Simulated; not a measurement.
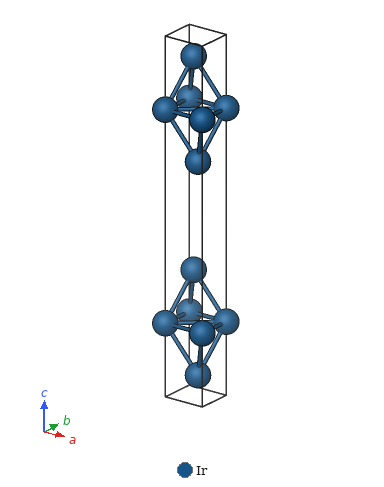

Ball-and-stick drawing of the structure, looking slightly off an axis. The wireframe shows the conventional unit cell.

> What is the cell content?

6 (iridium), counting shared atoms by their share.

> Identify the Bravais lattice.

Primitive hexagonal lattice; the crystal system is trigonal.

> What space-group symmetry does the structure have?

P-3m1 (No. 164), with Ir on 2d, Ir on 2c and Ir on 2d.

> What is the topology of the bonding, in broad terms?

The contacts within bonding distance build Ir layers parallel to (001).

Origin of the cell: a structure as deposited in the Crystallography Open Database. The crystal was then opened or pressed together across a cut. It was run through an electronic-structure code as a DFT input.

The PBE single point behind this (6 atoms in its input) took 42 s of wall time on 2 threads of virtual AMD Turin (Zen 5), with a peak memory of 0.91 GiB. The host was shared with other jobs. The program was a development build.
